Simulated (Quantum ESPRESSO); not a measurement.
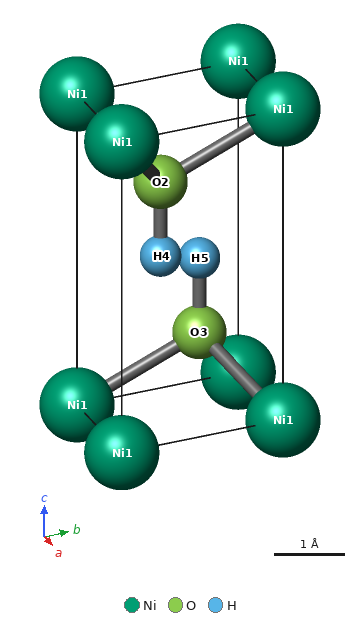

**Figure 1.** The input geometry (ball-and-stick view of the cell of the calculation, seen slightly off an axis; atoms are numbered from 1 in the order of the input). An atom can appear more than once, as a periodic image. Near neighbours in the periodic cell (some may lie outside the picture): Ni has 6 O at 2.06 Å; O has 1 H at 1.10 Å and 3 Ni at 2.06 Å; H has 1 O at 1.10 Å.

## NiH2O2: band-structure run (part 1 of 2)

The run: band-structure run of NiH2O2 (P-3m1, 5 atoms in the cell). Method and program: Kohn-Sham DFT of a periodic cell, PBEsol, GBRV 1.5 PBEsol, spin-polarised (Quantum ESPRESSO 7.5).

The structure derives from an entry of the Crystallography Open Database.

## The program's output
```
This program is part of the open-source Quantum ESPRESSO suite
     for quantum simulation of materials; please cite
         "P. Giannozzi et al., J. Phys.:Condens. Matter 21 395502 (2009);
         "P. Giannozzi et al., J. Phys.:Condens. Matter 29 465901 (2017);
         "P. Giannozzi et al., J. Chem. Phys. 152 154105 (2020);
          URL
     in publications or presentations arising from this work. More details at

     Message from routine setup:
     using ibrav=0 with symmetry is DISCOURAGED, use correct ibrav instead

     K-points division:     npool     =       2
     Subspace diagonalization in iterative solution of the eigenvalue problem:
     a serial algorithm will be used

     G-vector sticks info
     --------------------
     sticks:   dense  smooth     PW     G-vecs:    dense   smooth      PW
     Sum         859     433    127                30311    10753    1827

     Using Slab Decomposition

     bravais-lattice index     =            0
     lattice parameter (alat)  =       8.0000  a.u.
     unit-cell volume          =     263.1791 (a.u.)^3
     number of atoms/cell      =            5
     number of atomic types    =            3
     number of electrons       =        32.00
     number of Kohn-Sham states=           27
     kinetic-energy cutoff     =      45.0000  Ry
     charge density cutoff     =     360.0000  Ry
     scf convergence threshold =      1.0E-09
     mixing beta               =       0.3000
     number of iterations used =            8  plain     mixing
     Exchange-correlation= SLA  PW   PSX  PSC
                           (   1   4  10   8   0   0   0)

     celldm(1)=   8.000000  celldm(2)=   0.000000  celldm(3)=   0.000000
     celldm(4)=   0.000000  celldm(5)=   0.000000  celldm(6)=   0.000000

     crystal axes: (cart. coord. in units of alat)
               a(1) = (   0.738599   0.000000   0.000000 )
               a(2) = (  -0.369300   0.639646   0.000000 )
               a(3) = (   0.000000   0.000000   1.088010 )

     reciprocal axes: (cart. coord. in units 2 pi/alat)
               b(1) = (  1.353914  0.781683 -0.000000 )
               b(2) = (  0.000000  1.563365  0.000000 )
               b(3) = (  0.000000 -0.000000  0.919109 )

     PseudoPot. # 1 for Ni read from file:
     ni_pbesol_v1.4.uspp.F.UPF
     Pseudo is Ultrasoft + core correction, Zval = 18.0
     Generated by new atomic code, or converted to UPF format
     Using radial grid of  865 points,  6 beta functions with:
                l(1) =   0
                l(2) =   0
                l(3) =   1
                l(4) =   1
                l(5) =   2
                l(6) =   2
     Q(r) pseudized with 10 coefficients,  rinner =    0.980   0.980   0.980
                                                       0.980   0.980

     PseudoPot. # 2 for O  read from file:
     o_pbesol_v1.2.uspp.F.UPF
     Pseudo is Ultrasoft + core correction, Zval =  6.0
     Generated by new atomic code, or converted to UPF format
     Using radial grid of  737 points,  5 beta functions with:
                l(1) =   0
                l(2) =   0
                l(3) =   1
                l(4) =   1
                l(5) =   2
     Q(r) pseudized with  8 coefficients,  rinner =    0.900   0.900   0.900
                                                       0.900   0.900

     PseudoPot. # 3 for H  read from file:
     h_pbesol_v1.4.uspp.F.UPF
     Pseudo is Ultrasoft, Zval =  1.0
     Generated by new atomic code, or converted to UPF format
     Using radial grid of  615 points,  2 beta functions with:
                l(1) =   0
                l(2) =   0
     Q(r) pseudized with  8 coefficients,  rinner =    0.700

     atomic species   valence    mass     pseudopotential
     Ni               18.00    58.69340     Ni( 1.00)
     O                 6.00    15.99900     O ( 1.00)
     H                 1.00     1.00800     H ( 1.00)

     Starting magnetic structure
     atomic species   magnetization
     Ni              0.056
     O               0.000
     H               0.000

     12 Sym. Ops., with inversion, found

   Cartesian axes

     site n.     atom                  positions (alat units)
         1        Ni     tau(   1) = (   0.0000000   0.0000000   0.0000000  )
         2        O      tau(   2) = (   0.3692997   0.2132153   0.8537613  )
         3        O      tau(   3) = (  -0.0000000   0.4264306   0.2342485  )
         4        H      tau(   4) = (   0.3692997   0.2132153   0.5943798  )
         5        H      tau(   5) = (  -0.0000000   0.4264306   0.4936301  )

     number of k points=    72  Fermi-Dirac smearing, width (Ry)=  0.0037
                       cart. coord. in units 2pi/alat
        k(    1) = (   0.0000000   0.0000000   0.0000000), wk =   0.0016667
        k(    2) = (   0.0000000   0.0000000   0.1531849), wk =   0.0033333
        k(    3) = (   0.0000000   0.0000000   0.3063698), wk =   0.0033333
        k(    4) = (   0.0000000   0.0000000  -0.4595547), wk =   0.0016667
        k(    5) = (   0.0000000   0.1563365   0.0000000), wk =   0.0100000
        k(    6) = (   0.0000000   0.1563365   0.1531849), wk =   0.0100000
        k(    7) = (   0.0000000   0.1563365   0.3063698), wk =   0.0100000
        k(    8) = (   0.0000000   0.1563365  -0.4595547), wk =   0.0100000
        k(    9) = (   0.0000000   0.3126730   0.0000000), wk =   0.0100000
        k(   10) = (   0.0000000   0.3126730   0.1531849), wk =   0.0100000
        k(   11) = (   0.0000000   0.3126730   0.3063698), wk =   0.0100000
        k(   12) = (   0.0000000   0.3126730  -0.4595547), wk =   0.0100000
        k(   13) = (   0.0000000   0.4690095   0.0000000), wk =   0.0100000
        k(   14) = (   0.0000000   0.4690095   0.1531849), wk =   0.0100000
        k(   15) = (   0.0000000   0.4690095   0.3063698), wk =   0.0100000
        k(   16) = (   0.0000000   0.4690095  -0.4595547), wk =   0.0100000
        k(   17) = (   0.0000000   0.6253460   0.0000000), wk =   0.0100000
        k(   18) = (   0.0000000   0.6253460   0.1531849), wk =   0.0100000
        k(   19) = (   0.0000000   0.6253460   0.3063698), wk =   0.0100000
        k(   20) = (   0.0000000   0.6253460  -0.4595547), wk =   0.0100000
        k(   21) = (   0.0000000  -0.7816825   0.0000000), wk =   0.0050000
        k(   22) = (   0.0000000  -0.7816825   0.1531849), wk =   0.0100000
        k(   23) = (   0.0000000  -0.7816825   0.3063698), wk =   0.0100000
        k(   24) = (   0.0000000  -0.7816825  -0.4595547), wk =   0.0050000
        k(   25) = (   0.1353914   0.2345048   0.0000000), wk =   0.0100000
        k(   26) = (   0.1353914   0.2345048   0.1531849), wk =   0.0200000
        k(   27) = (   0.1353914   0.2345048   0.3063698), wk =   0.0200000
        k(   28) = (   0.1353914   0.2345048  -0.4595547), wk =   0.0100000
        k(   29) = (   0.1353914   0.3908413   0.0000000), wk =   0.0200000
        k(   30) = (   0.1353914   0.3908413   0.1531849), wk =   0.0200000
        k(   31) = (   0.1353914   0.3908413   0.3063698), wk =   0.0200000
        k(   32) = (   0.1353914   0.3908413  -0.4595547), wk =   0.0200000
        k(   33) = (   0.1353914   0.5471778   0.0000000), wk =   0.0200000
        k(   34) = (   0.1353914   0.5471778   0.1531849), wk =   0.0200000
        k(   35) = (   0.1353914   0.5471778   0.3063698), wk =   0.0200000
        k(   36) = (   0.1353914   0.5471778  -0.4595547), wk =   0.0200000
        k(   37) = (   0.1353914   0.7035143   0.0000000), wk =   0.0200000
        k(   38) = (   0.1353914   0.7035143   0.1531849), wk =   0.0200000
        k(   39) = (   0.1353914   0.7035143   0.3063698), wk =   0.0200000
        k(   40) = (   0.1353914   0.7035143  -0.4595547), wk =   0.0200000
        k(   41) = (   0.2707828   0.4690095   0.0000000), wk =   0.0100000
        k(   42) = (   0.2707828   0.4690095   0.1531849), wk =   0.0200000
        k(   43) = (   0.2707828   0.4690095   0.3063698), wk =   0.0200000
        k(   44) = (   0.2707828   0.4690095  -0.4595547), wk =   0.0100000
        k(   45) = (   0.2707828   0.6253460   0.0000000), wk =   0.0200000
        k(   46) = (   0.2707828   0.6253460   0.1531849), wk =   0.0200000
        k(   47) = (   0.2707828   0.6253460   0.3063698), wk =   0.0200000
        k(   48) = (   0.2707828   0.6253460  -0.4595547), wk =   0.0200000
        k(   49) = (   0.2707828   0.7816825   0.0000000), wk =   0.0100000
        k(   50) = (   0.2707828   0.7816825   0.1531849), wk =   0.0200000
        k(   51) = (   0.2707828   0.7816825   0.3063698), wk =   0.0200000
        k(   52) = (   0.2707828   0.7816825  -0.4595547), wk =   0.0100000
        k(   53) = (   0.4061741   0.7035143   0.0000000), wk =   0.0100000
        k(   54) = (   0.4061741   0.7035143   0.1531849), wk =   0.0200000
        k(   55) = (   0.4061741   0.7035143   0.3063698), wk =   0.0200000
        k(   56) = (   0.4061741   0.7035143  -0.4595547), wk =   0.0100000
        k(   57) = (   0.0000000   0.1563365  -0.1531849), wk =   0.0100000
        k(   58) = (   0.0000000   0.1563365  -0.3063698), wk =   0.0100000
        k(   59) = (   0.0000000   0.3126730  -0.1531849), wk =   0.0100000
        k(   60) = (   0.0000000   0.3126730  -0.3063698), wk =   0.0100000
        k(   61) = (   0.0000000   0.4690095  -0.1531849), wk =   0.0100000
        k(   62) = (   0.0000000   0.4690095  -0.3063698), wk =   0.0100000
        k(   63) = (   0.0000000   0.6253460  -0.1531849), wk =   0.0100000
        k(   64) = (   0.0000000   0.6253460  -0.3063698), wk =   0.0100000
        k(   65) = (  -0.1353914   0.3908413  -0.1531849), wk =   0.0200000
        k(   66) = (  -0.1353914   0.3908413  -0.3063698), wk =   0.0200000
        k(   67) = (  -0.1353914   0.5471778  -0.1531849), wk =   0.0200000
        k(   68) = (  -0.1353914   0.5471778  -0.3063698), wk =   0.0200000
        k(   69) = (  -0.1353914   0.7035143  -0.1531849), wk =   0.0200000
        k(   70) = (  -0.1353914   0.7035143  -0.3063698), wk =   0.0200000
        k(   71) = (  -0.2707828   0.6253460  -0.1531849), wk =   0.0200000
        k(   72) = (  -0.2707828   0.6253460  -0.3063698), wk =   0.0200000

     Dense  grid:    30311 G-vectors     FFT dimensions: (  36,  36,  54)

     Smooth grid:    10753 G-vectors     FFT dimensions: (  25,  25,  40)

     Check: negative core charge=   -0.000004
     Generating pointlists ...
     new r_m :   0.2007 (alat units)  1.6056 (a.u.) for type    1
     new r_m :   0.1070 (alat units)  0.8560 (a.u.) for type    2
     new r_m :   0.1070 (alat units)  0.8560 (a.u.) for type    3

     Initial potential from superposition of free atoms

     starting charge      30.0000, renormalised to      32.0000
     Starting wfcs are   23 randomized atomic wfcs +    4 random wfcs

     Self-consistent Calculation

     iteration #  1     ecut=    45.00 Ry     beta= 0.30
     Davidson diagonalization with overlap
     ethr =  1.00E-02,  avg # of iterations =  5.6

     total energy              =    -394.49148489 Ry
     estimated scf accuracy    <      39.85775959 Ry

     total magnetization       =     0.57 Bohr mag/cell
     absolute magnetization    =     0.58 Bohr mag/cell

     iteration #  2     ecut=    45.00 Ry     beta= 0.30
     Davidson diagonalization with overlap
     ethr =  1.00E-02,  avg # of iterations =  3.0

     total energy              =    -409.83530982 Ry
     estimated scf accuracy    <      23.34568300 Ry

     total magnetization       =     0.03 Bohr mag/cell
     absolute magnetization    =     0.05 Bohr mag/cell

     iteration #  3     ecut=    45.00 Ry     beta= 0.30
     Davidson diagonalization with overlap
     ethr =  1.00E-02,  avg # of iterations =  2.0

     total energy              =    -409.15086317 Ry
     estimated scf accuracy    <       6.00619286 Ry

     total magnetization       =     0.08 Bohr mag/cell
     absolute magnetization    =     0.09 Bohr mag/cell

     iteration #  4     ecut=    45.00 Ry     beta= 0.30
     Davidson diagonalization with overlap
     ethr =  1.00E-02,  avg # of iterations =  1.9

     total energy              =    -409.87697295 Ry
     estimated scf accuracy    <       0.25644963 Ry

     total magnetization       =     0.85 Bohr mag/cell
     absolute magnetization    =     0.85 Bohr mag/cell

     iteration #  5     ecut=    45.00 Ry     beta= 0.30
     Davidson diagonalization with overlap
     ethr =  8.01E-04,  avg # of iterations =  2.2

     total energy              =    -409.74196678 Ry
     estimated scf accuracy    <       0.31092245 Ry

     total magnetization       =     0.92 Bohr mag/cell
     absolute magnetization    =     0.92 Bohr mag/cell

     iteration #  6     ecut=    45.00 Ry     beta= 0.30
     Davidson diagonalization with overlap
     ethr =  8.01E-04,  avg # of iterations =  2.4

     total energy              =    -409.79296527 Ry
     estimated scf accuracy    <       0.02182182 Ry

     total magnetization       =     0.96 Bohr mag/cell
     absolute magnetization    =     0.96 Bohr mag/cell

     iteration #  7     ecut=    45.00 Ry     beta= 0.30
     Davidson diagonalization with overlap
     ethr =  6.82E-05,  avg # of iterations =  3.2

     total energy              =    -409.79039423 Ry
     estimated scf accuracy    <       0.18485255 Ry

     total magnetization       =     1.43 Bohr mag/cell
     absolute magnetization    =     1.43 Bohr mag/cell

     iteration #  8     ecut=    45.00 Ry     beta= 0.30
     Davidson diagonalization with overlap
     ethr =  6.82E-05,  avg # of iterations =  2.0

     total energy              =    -409.80226839 Ry
     estimated scf accuracy    <       0.06214030 Ry

     total magnetization       =     1.64 Bohr mag/cell
     absolute magnetization    =     1.65 Bohr mag/cell

     iteration #  9     ecut=    45.00 Ry     beta= 0.30
     Davidson diagonalization with overlap
     ethr =  6.82E-05,  avg # of iterations =  1.0

     total energy              =    -409.78718943 Ry
     estimated scf accuracy    <       0.06153356 Ry

     total magnetization       =     1.57 Bohr mag/cell
     absolute magnetization    =     1.57 Bohr mag/cell

     iteration # 10     ecut=    45.00 Ry     beta= 0.30
     Davidson diagonalization with overlap
     ethr =  6.82E-05,  avg # of iterations =  1.0

     total energy              =    -409.78178982 Ry
     estimated scf accuracy    <       0.03722186 Ry

     total magnetization       =     0.76 Bohr mag/cell
     absolute magnetization    =     0.76 Bohr mag/cell
```

Cost: the PBEsol band structure behind this (5 atoms in its input) took 62 s on 2 MPI ranks of Intel Xeon Platinum 8488C (Sapphire Rapids). The host was shared, so the time is rough.
